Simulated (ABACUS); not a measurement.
## Band-structure run of TaP (part 1 of 2)

The run: band-structure run of TaP (4 atoms in the cell). Method and program: Kohn-Sham DFT of a periodic cell, PBEsol, PseudoDojo NC SR 0.5 PBE standard, no spin polarisation (ABACUS 3.10.1).

The structure derives from a Materials Project entry. It belongs to a series of runs on one base structure; here: bands on the converged density.

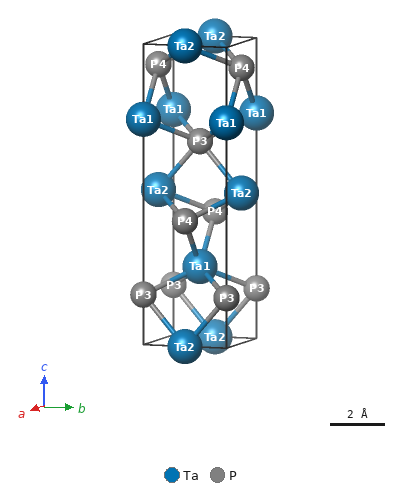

**Figure 1.** The structure as given in the input (ball-and-stick view of the cell 2 times as large as that of the calculation, set on its symmetry axes, seen slightly off an axis; atoms are numbered from 1 in the order of the input). An atom can appear more than once, as a periodic image.

### The input
```
INPUT_PARAMETERS
suffix              TaP
calculation         nscf
basis_type          pw
pseudo_dir          ./
symmetry            -1
dft_functional      pbesol
ecutwfc             58.0
pseudo_rcut         7
nspin               1
nbands              28
ks_solver           dav
smearing_method     fd
smearing_sigma      0.00367493
scf_thr             1e-08
scf_nmax            100
mixing_type         broyden
mixing_beta         0.7
init_chg            file
pw_diag_thr         1e-07
out_band            1
kpar                4
```

### File STRU
```
ATOMIC_SPECIES
Ta 180.9479 Ta.upf
P 30.9738 P.upf

LATTICE_CONSTANT
1.8897261246

LATTICE_VECTORS
-1.6624996000 1.6624996000 5.7006965200
1.6624996000 -1.6624996000 5.7006965200
1.6624996000 1.6624996000 -5.7006965200

ATOMIC_POSITIONS
Direct

Ta
0.0
2
0.7495844200 0.7495844200 0.0000000000 1 1 1
0.4995844200 0.9995844200 0.5000000000 1 1 1

P
0.0
2
0.1664175700 0.1664175700 0.0000000000 1 1 1
0.9164175700 0.4164175700 0.5000000000 1 1 1
```

### File KPT
```
K_POINTS
13
Line
0.00000000 0.00000000 0.00000000 10 // G
-0.50000000 0.50000000 0.00000000 10 // X
-0.50000000 0.50000000 -0.04252431 10 // Y
-0.27126215 0.27126215 -0.27126215 10 // S
0.00000000 0.00000000 0.00000000 10 // G
0.50000000 0.50000000 -0.50000000 10 // Z
0.27126215 0.72873785 -0.72873785 10 // S1
0.00000000 0.50000000 -0.50000000 10 // N
-0.25000000 0.75000000 -0.25000000 10 // P
0.04252431 0.95747569 -0.50000000 10 // Y1
0.50000000 0.50000000 -0.50000000 1 // Z
-0.50000000 0.50000000 0.00000000 10 // X
-0.25000000 0.75000000 -0.25000000 1 // P
```

Machine: 4 threads of AMD EPYC (Zen 3), 32 GiB of memory available, shared host.

Launched with:
```bash
OMP_NUM_THREADS=1 mpirun -np 4 abacus > log
```

### Output
```
ABACUS v3.10.1

               Atomic-orbital Based Ab-initio Computation at UStc

 ------------------------------------------------------------------------------------

 READING GENERAL INFORMATION
                           global_out_dir = OUT.TaP/
                           global_in_card = INPUT
                               pseudo_dir = ./
                              orbital_dir =
                                    DSIZE = 4
                                    GSIZE = 1

 READING UNITCELL INFORMATION
                                    ntype = 2
                  lattice constant (Bohr) = 1.88973
              lattice constant (Angstrom) = 1

 READING ATOM TYPE 1
                               atom label = Ta
                      L=0, number of zeta = 1
                      L=1, number of zeta = 1
                      L=2, number of zeta = 1
             number of atom for this type = 2

 READING ATOM TYPE 2
                               atom label = P
                      L=0, number of zeta = 1
                      L=1, number of zeta = 1
                      L=2, number of zeta = 1
             number of atom for this type = 2

                        TOTAL ATOM NUMBER = 4
DIRECT COORDINATES
    atom                   x                   y                   z     mag                  vx                  vy                  vz
taud_Ta1            0.7495844200        0.7495844200        0.0000000000  0.0000        0.0000000000        0.0000000000        0.0000000000
taud_Ta2            0.4995844200        0.9995844200        0.5000000000  0.0000        0.0000000000        0.0000000000        0.0000000000
taud_P1            0.1664175700        0.1664175700        0.0000000000  0.0000        0.0000000000        0.0000000000        0.0000000000
taud_P2            0.9164175700        0.4164175700        0.5000000000  0.0000        0.0000000000        0.0000000000        0.0000000000

                          Volume (Bohr^3) = 425.312
                             Volume (A^3) = 63.0247

 Lattice vectors: (Cartesian coordinate: in unit of a_0)
              -1.6625             +1.6625             +5.7007
              +1.6625             -1.6625             +5.7007
              +1.6625             +1.6625             -5.7007
 Reciprocal vectors: (Cartesian coordinate: in unit of 2 pi/a_0)
                   +0           +0.300752          +0.0877086
            +0.300752                  +0          +0.0877086
            +0.300752           +0.300752                  +0
 The esolver type has been set to : ksdft_pw

                PAO radial cut off (Bohr) = 7

 Read in pseudopotential file is Ta.upf
                     pseudopotential type = NC
          exchange-correlation functional = PBE
                 nonlocal core correction = 1
                        valence electrons = 13
                                     lmax = 3
                           number of zeta = 4
                     number of projectors = 8
                           L of projector = 0
                           L of projector = 0
                           L of projector = 1
                           L of projector = 1
                           L of projector = 2
                           L of projector = 2
                           L of projector = 3
                           L of projector = 3
 XC functional updated to : pbesol
          exchange-correlation functional = PBESOL
                PAO radial cut off (Bohr) = 7

 Read in pseudopotential file is P.upf
                     pseudopotential type = NC
          exchange-correlation functional = PBE
                 nonlocal core correction = 1
                        valence electrons = 5
                                     lmax = 2
                           number of zeta = 2
                     number of projectors = 6
                           L of projector = 0
                           L of projector = 0
                           L of projector = 1
                           L of projector = 1
                           L of projector = 2
                           L of projector = 2
 XC functional updated to : pbesol
          exchange-correlation functional = PBESOL
     initial pseudo atomic orbital number = 28

 SETUP THE ELECTRONS NUMBER
            electron number of element Ta = 13
      total electron number of element Ta = 26
             electron number of element P = 5
       total electron number of element P = 10
            AUTOSET number of electrons:  = 36
                           occupied bands = 18
                                   NBANDS = 28
                                   NLOCAL = 36

%%%%%%%%%%%%%%%%%%%%%%%%%%%%%%%%%%%%%%%%%%%%%%%%%%%%%%%%%%%%%%%%%%%%%%%%%%%%%%%%%%%%%%%%%%%%%%%%%%%%%%%%%%
 Warning: the number of valence electrons in pseudopotential > 5 for Ta: [Xe] 4f14 5d3 6s2
 Pseudopotentials with additional electrons can yield (more) accurate outcomes, but may be less efficient.
 If you're confident that your chosen pseudopotential is appropriate, you can safely ignore this warning.
%%%%%%%%%%%%%%%%%%%%%%%%%%%%%%%%%%%%%%%%%%%%%%%%%%%%%%%%%%%%%%%%%%%%%%%%%%%%%%%%%%%%%%%%%%%%%%%%%%%%%%%%%%

 SETUP THE PLANE WAVE BASIS
 energy cutoff for charge/potential (unit:Ry) = 232
            fft grid for charge/potential = [ 60, 60, 60 ]
                        fft grid division = [ 1, 1, 1 ]
        big fft grid for charge/potential = [ 60, 60, 60 ]
                                     nbxx = 216000
                                     nrxx = 216000

 SETUP PLANE WAVES FOR CHARGE/POTENTIAL
                    number of plane waves = 25441
                         number of sticks = 1773

 PARALLEL PW FOR CHARGE/POTENTIAL
     PROC   COLUMNS(POT)             PW
        1           1773          25441
 --------------- sum -------------------
        1           1773          25441
                            number of |g| = 1662
                                  max |g| = 20.9848
                                  min |g| = 0

----------- Double Check Mixing Parameters Begin ------------
mixing_type: broyden
mixing_beta: 0.7
mixing_gg0: 1
mixing_gg0_min: 0.1
mixing_ndim: 8
----------- Double Check Mixing Parameters End ------------

 SETUP K-POINTS
                                    nspin = 1
                                   nkstot = 112
K-POINTS DIRECT COORDINATES
 KPOINTS    DIRECT_X    DIRECT_Y    DIRECT_Z  WEIGHT
       1  0.00000000  0.00000000  0.00000000  1.0000
       2 -0.05000000  0.05000000  0.00000000  1.0000
       3 -0.10000000  0.10000000  0.00000000  1.0000
       4 -0.15000000  0.15000000  0.00000000  1.0000
       5 -0.20000000  0.20000000  0.00000000  1.0000
       6 -0.25000000  0.25000000  0.00000000  1.0000
       7 -0.30000000  0.30000000  0.00000000  1.0000
       8 -0.35000000  0.35000000  0.00000000  1.0000
       9 -0.40000000  0.40000000  0.00000000  1.0000
      10 -0.45000000  0.45000000  0.00000000  1.0000
      11 -0.50000000  0.50000000  0.00000000  1.0000
      12 -0.50000000  0.50000000 -0.00425243  1.0000
      13 -0.50000000  0.50000000 -0.00850486  1.0000
      14 -0.50000000  0.50000000 -0.01275729  1.0000
      15 -0.50000000  0.50000000 -0.01700972  1.0000
      16 -0.50000000  0.50000000 -0.02126216  1.0000
      17 -0.50000000  0.50000000 -0.02551459  1.0000
      18 -0.50000000  0.50000000 -0.02976702  1.0000
      19 -0.50000000  0.50000000 -0.03401945  1.0000
      20 -0.50000000  0.50000000 -0.03827188  1.0000
      21 -0.50000000  0.50000000 -0.04252431  1.0000
      22 -0.47712622  0.47712622 -0.06539809  1.0000
      23 -0.45425243  0.45425243 -0.08827188  1.0000
      24 -0.43137865  0.43137865 -0.11114566  1.0000
      25 -0.40850486  0.40850486 -0.13401945  1.0000
      26 -0.38563107  0.38563107 -0.15689323  1.0000
      27 -0.36275729  0.36275729 -0.17976701  1.0000
      28 -0.33988350  0.33988350 -0.20264080  1.0000
      29 -0.31700972  0.31700972 -0.22551458  1.0000
      30 -0.29413594  0.29413594 -0.24838837  1.0000
[... 82 further k points ...]

           k-point number in this process = 28
       minimum distributed K point number = 28

[... K-POINTS CARTESIAN COORDINATES: 28 rows ...]

[... K-POINTS DIRECT COORDINATES: 28 rows ...]

 SETUP PLANE WAVES FOR WAVE FUNCTIONS
     energy cutoff for wavefunc (unit:Ry) = 58
              fft grid for wave functions = [ 60, 60, 60 ]
                    number of plane waves = 4177
                         number of sticks = 527

 PARALLEL PW FOR WAVE FUNCTIONS
     PROC   COLUMNS(POT)             PW
        1            527           4177
 --------------- sum -------------------
        1            527           4177

 SETUP NONLOCAL PSEUDOPOTENTIALS IN PLANE WAVE BASIS
 Ta non-local projectors:
 projector 1 L=0
 projector 2 L=0
 projector 3 L=1
 projector 4 L=1
 projector 5 L=2
 projector 6 L=2
 projector 7 L=3
 projector 8 L=3
 P non-local projectors:
 projector 1 L=0
 projector 2 L=0
 projector 3 L=1
 projector 4 L=1
 projector 5 L=2
 projector 6 L=2
      TOTAL NUMBER OF NONLOCAL PROJECTORS = 100

 Init Non-Local PseudoPotential table :
 Init Non-Local-Pseudopotential done.

                                     npwx = 3182

 Make real space PAO into reciprocal space.
       max mesh points in Pseudopotential = 701
     dq(describe PAO in reciprocal space) = 0.01
                                    max q = 918

 number of pseudo atomic orbitals for Ta is 4
WARNING: norm of atomic wavefunction # 3 of atomic type Ta is 0.99842, renormalized
WARNING: norm of atomic wavefunction # 4 of atomic type Ta is 0.994991, renormalized

 number of pseudo atomic orbitals for P is 2
WARNING: norm of atomic wavefunction # 1 of atomic type P is 0.999978, renormalized
WARNING: norm of atomic wavefunction # 2 of atomic type P is 0.998948, renormalized

 -------------------------------------------
 NONSELF-CONSISTENT
 -------------------------------------------
                                 init_chg = file
 try to read charge from file
 Read in the charge density: OUT.TaP//TaP-CHARGE-DENSITY.restart

 PW ALGORITHM --------------- ION=   1  ELEC=   1--------------------------------

 k(1/112) Iter steps (avg)=12 threshold=1e-07
 k(2/112) Iter steps (avg)=12 threshold=1e-07
```

Time and hardware: the ABACUS run behind this (4 atoms in its input, one SCF iteration) took 30 s of wall time on 4 MPI ranks of AMD EPYC 7R43 (Zen 3). The machine was shared with other jobs, which can slow a run.
